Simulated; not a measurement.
System: Zn₂SnO₄, space group Imma (No. 74).

Input file:
```
crystal:
  lattice:
    - [-3.0432919715, 3.1572136982, 4.400216108]
    - [3.0432919715, -3.1572136982, 4.400216108]
    - [3.0432919715, 3.1572136982, -4.400216108]
  atoms:
    - { symbol: Zn, position: [0.391908188, 0.141908188, 0.25] }
    - { symbol: Zn, position: [0.608091812, 0.858091812, 0.75] }
    - { symbol: Zn, position: [0.0, 0.5, 0.0] }
    - { symbol: Zn, position: [0.0, 0.0, 0.5] }
    - { symbol: Sn, position: [0.5, 0.5, 0.0] }
    - { symbol: Sn, position: [0.0, 0.5, 0.5] }
    - { symbol: O, position: [0.7516680589, 0.7344041213, 0.0172639376] }
    - { symbol: O, position: [0.2171401838, 0.7344041213, 0.4827360624] }
    - { symbol: O, position: [0.7505825628, 0.2670992216, 0.0165166588] }
    - { symbol: O, position: [0.7505825628, 0.734065904, 0.4834833412] }
    - { symbol: O, position: [0.2494174372, 0.265934096, 0.5165166588] }
    - { symbol: O, position: [0.2494174372, 0.7329007784, 0.9834833412] }
    - { symbol: O, position: [0.7828598162, 0.2655958787, 0.5172639376] }
    - { symbol: O, position: [0.2483319411, 0.2655958787, 0.9827360624] }
basis:
  ecutwfc: 420
kpoints:
  mp_grid: { grid: [6, 6, 6] }
hamiltonian:
  xc: pbe
scf:
  occupations: { method: fixed }
output:
  eigenvalues: true
phonons:
  method: dfpt
  dielectric: true
  rigid_motions: translations
```

Run as:
```bash
dft run input.yaml --threads 4 --pin off --max-ram 12288MiB --backend cpu --events-out ev --progress --plain --runs-dir out
```

Computed with an electronic-structure code: optical phonons of an insulator on the approach to the zone centre along x, y and z with the field of polar modes, imaginary frequencies are negative; plane waves with PAW datasets. Level: PBE, no spin polarisation.

- wave cutoff: 420 eV
- k mesh: 6×6×6
- occupations: fixed
- pressure: 0 GPa

Predict the polar optical modes, transverse and longitudinal, for each direction of approach to the zone centre.

Along x the polar lines lie at 254.5, 296.6, 344.2, 345.8, 366.7, 428.8, 512.9, 524.2, 570.0, 588.2 cm⁻¹; along y the polar lines lie at 142.8, 233.0, 254.5, 296.6, 299.3, 327.7, 345.8, 460.2, 512.9, 513.9, 571.7, 588.2 cm⁻¹; along z the polar lines lie at 142.8, 233.0, 299.3, 327.7, 344.2, 421.4, 428.8, 450.6, 460.2, 524.2, 566.1, 618.3 cm⁻¹ (lines above 2 % of the strongest).

| at | frequency (cm⁻¹) | dipole strength ((D/Å)²/amu) |
| --- | --- | --- |
| x | 70.2 | 0 |
| x | 93.8 | 0 |
| x | 99.7 | 0.017 |
| x | 141.5 | 0.057 |
| x | 145.1 | 1.21 |
| x | 149.4 | 0.489 |
| x | 150.6 | 0.254 |
| x | 153.0 | 0 |
| x | 154.6 | 0 |
| x | 155.8 | 0 |
| x | 164.9 | 0 |
| x | 236.9 | 0 |
| x | 249.6 | 0.699 |
| x | 254.3 | 0 |
| x | 254.5 | 11.7 |
| x | 261.5 | 0.744 |
| x | 283.9 | 0 |
| x | 296.6 | 7.14 |
| x | 322.8 | 0.328 |
| x | 326.6 | 0 |
| x | 344.2 | 66.3 |
| x | 345.8 | 24 |
| x | 358.3 | 0 |
| x | 366.7 | 6.58 |
| x | 376.6 | 0 |
| x | 405.6 | 0 |
| x | 409.6 | 0 |
| x | 428.8 | 4.45 |
| x | 445.5 | 0.919 |
| x | 445.8 | 0 |
| x | 467.1 | 0 |
| x | 480.5 | 0 |
| x | 502.2 | 0 |
| x | 512.9 | 15.4 |
| x | 524.2 | 1.44 |
| x | 562.8 | 0 |
| x | 570.0 | 50.9 |
| x | 588.2 | 2.79 |
| x | 600.3 | 0 |
| y | 70.2 | 0.001 |
| y | 93.8 | 0 |
| y | 99.8 | 0.002 |
| y | 141.6 | 0.007 |
| y | 142.8 | 2.55 |
| y | 145.1 | 1.21 |
| y | 149.4 | 0.489 |
| y | 153.0 | 0 |
| y | 154.6 | 0 |
| y | 155.8 | 0 |
| y | 164.9 | 0 |
| y | 233.0 | 9.76 |
| y | 236.9 | 0 |
| y | 254.3 | 0 |
| y | 254.5 | 11.7 |
| y | 262.3 | 0.035 |
| y | 283.9 | 0 |
| y | 296.6 | 7.14 |
| y | 299.3 | 18.9 |
| y | 326.6 | 0 |
| y | 327.7 | 2.97 |
(the first 60 of 117 rows)

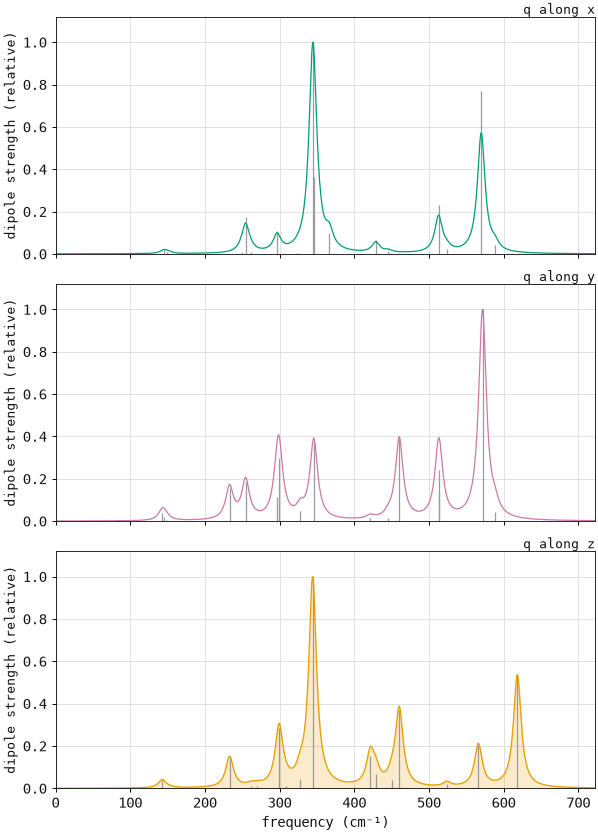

Lines are broadened by Lorentzians of 12 cm⁻¹ full width; each panel is scaled to its strongest line.

Time and hardware: the PBE phonon run behind this took 20 min (wall time) on 4 threads of Intel Xeon at 2.7 GHz, with a peak memory of 6 GiB. The host was shared with other jobs. The program was a development build.
